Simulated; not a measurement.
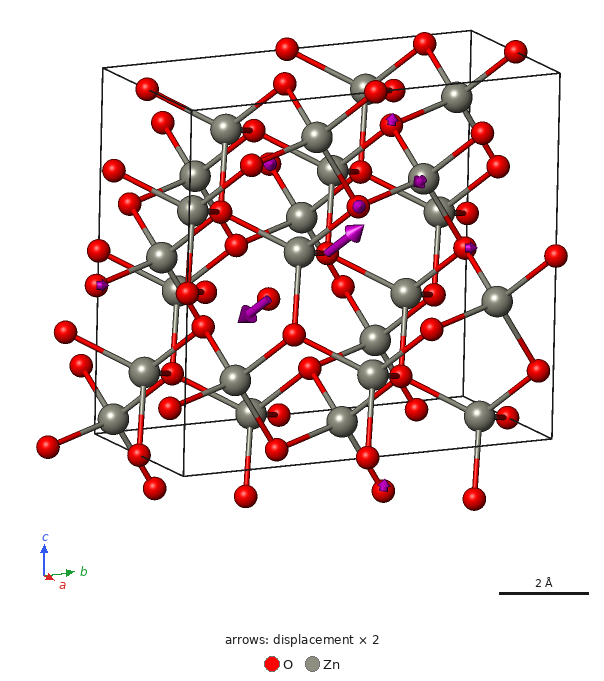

This is a relaxation of a defect cell of composition Zn23O25. The starting structure is drawn; purple arrows show the displacements, magnified 2 times.

The picture is a ball-and-stick view of the cell of the calculation (origin shifted), seen slightly off an axis.

Case: O on a Zn site (b), charge +0, atoms relaxed at the host's cell.

All numbers below come from an electronic-structure code, DFT PBE, scalar-relativistic, plane waves, PAW. Set-up: plane-wave cutoff 420 eV; k-point mesh 2 × 2 × 2; occupations gaussian; smearing width 0.01 eV; mesh shifted by (0.5, 0.5, 0.5); no spin polarisation; atoms relaxed in a fixed cell; force threshold 0.025 eV/Å; at most 45 steps.

**Atoms of which element are displaced furthest, and by how much?**

Oxygen: up to 0.63 Å, against 0.17 Å for zinc.

**What did the optimiser do to the structure, and how much energy did it gain?**

The atom that moves furthest is an O atom (0.63 Å along [1 1 1]). Largest moves by element: O 0.63 Å, Zn 0.17 Å. The cell doesn't change. Some distances before and after: O–Zn 2.007 → 2.110 Å, O–Zn 1.999 → 1.912 Å, O–Zn 2.007 → 2.051 Å, O–Zn 1.999 → 2.036 Å. Bond angles that change, for instance: O–Zn–O 108.7° → 94.2°, Zn–O–Zn 108.7° → 98.1°, Zn–O–Zn 110.3° → 119.9°. After 9 accepted moves (11 points after the start) the energy has fallen by 1.593 eV per cell of the calculation. The largest force component goes from 1.1 to 0.012 eV/Å. The line search rejected the trial step at point 5 of the run, counted from 0. 1 step only repeated the SCF at the same geometry. The run may lie on a higher electronic state than the lowest, so the end point isn't shown to be the ground-state structure. The run took about 11 core-minutes on a shared host.

Limits of the set-up: the periodic images lie only 8.4 Å apart, so the values are limited by the cell's size.
